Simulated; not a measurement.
Cell and atoms:

```
Mo Se
1.0
     3.47037    0.00000    0.00000
    -1.73519    3.00543    0.00000
     0.00000    0.00000   14.57100
Mo Se
2 4
Cartesian
  1.7352 1.0018 10.9283
  0.0000 2.0036 3.6428
  0.0000 2.0036 12.5489
  1.7352 1.0018 5.2634
  0.0000 2.0036 9.3076
  1.7352 1.0018 2.0221
```

Give a crystallographic description of this input.

Answer. Its composition is MoSe2. Space group P6_3/mmc (No. 194), lattice primitive hexagonal. In terms of structure types, this is 2H molybdenite (MoS₂) type. Content of the cell: 2 Mo, 4 Se (Z = 2). Mo is linked to six Se in a trigonal prismatic arrangement at 2.58 Å. Around each Se lie three Mo in a trigonal pyramidal arrangement at 2.58 Å. The contacts within bonding distance build MoSe2 layers parallel to (001).

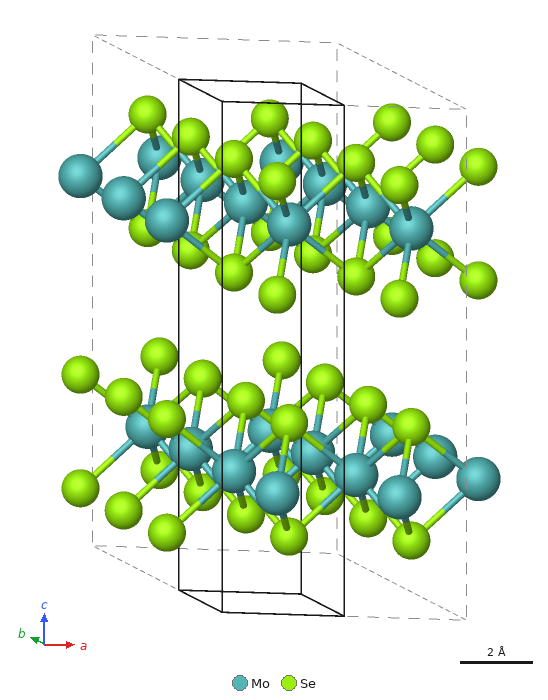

An orthographic ball-and-stick view of the structure, slightly off an axis. A block of 2×3×1 cells is shown, with one conventional unit cell in solid outline. Every bond is drawn to its end, so some atoms lie outside the box.

Source of the structure: a structure listed in the Materials Project. It was relaxed with DFT PBE, scalar-relativistic, plane waves, PAW under a constraint or pressure on the cell, so some stress remains.

At this level of theory the cell isn't at rest (stretched, at -5 GPa), so its distances can differ from those at equilibrium, the more so the softer the solid.

Cost: the PBE cell relaxation behind this (6 atoms in its input) took 76 s of wall time on one thread of Intel Xeon 6975P-C (Granite Rapids), with a peak memory of 0.59 GiB. Launch command: `dft run input.yaml --threads 1 --pin off --max-ram 2560MiB --backend cpu --events-out ev --progress --plain --runs-dir out`. The host was shared, and the program was a development build.
